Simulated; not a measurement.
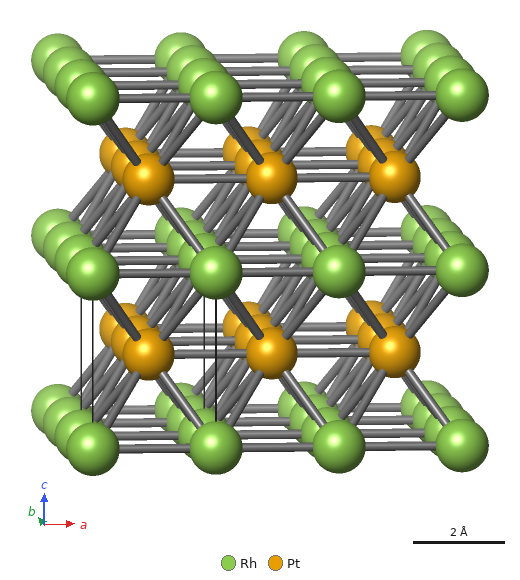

Reference structure: a symmetric starting cell of PtRh (made from another compound by putting Rh in place of Ru). Style: ball-and-stick. Shown: the cell of the calculation, repeated 3 × 3 × 2 with one cell outlined, from a free direction.

Theory: DFT PBEsol, scalar-relativistic, plane waves, PAW. Settings: plane-wave cutoff 420 eV; k-point mesh 16 × 16 × 12; occupations gaussian; smearing width 0.1 eV; no spin polarisation.

Now this is done to it. All lengths are scaled by −0.6 % (volume −1.7 %), the atoms keeping their fractional coordinates. No relaxation follows. The starting cell wasn't computed here and needn't be at equilibrium, so pressure and forces aren't due to the change alone.

Input
```yaml
crystal:
  lattice:
    - [2.7074341523, 0.0, 0.0]
    - [0.0, 2.7074341523, 0.0]
    - [0.0, 0.0, 3.8594310546]
  atoms:
    - { symbol: Rh, position: [0.0, 0.0, 0.0] }
    - { symbol: Pt, position: [0.5, 0.5, 0.5] }
basis:
  ecutwfc: 420
kpoints:
  mp_grid: { grid: [16, 16, 12] }
hamiltonian:
  xc: pbesol
scf:
  occupations: { method: gaussian, width: 0.1 }
output:
  forces: true
  stress: true
  eigenvalues: true
  populations: true
```

Question: What does the calculation give for the changed structure?

Answer: The pressure is 2.3 GPa (not all of it need come from the change, since the unchanged cell can be under pressure at this level too). The principal stresses (compression positive) are 0.8 GPa along c and 3.0 GPa across it. All forces vanish by symmetry. Among the bonded contacts that change: Pt–Rh 2.734 → 2.718 Å, Rh–Rh 2.723 → 2.707 Å, Pt–Pt 2.723 → 2.707 Å. The space group stays P4/mmm (No. 123).

The PBEsol single point behind this (2 atoms in its input) needed 12 s (wall time) on one thread (processor not recorded). The program was a development build.
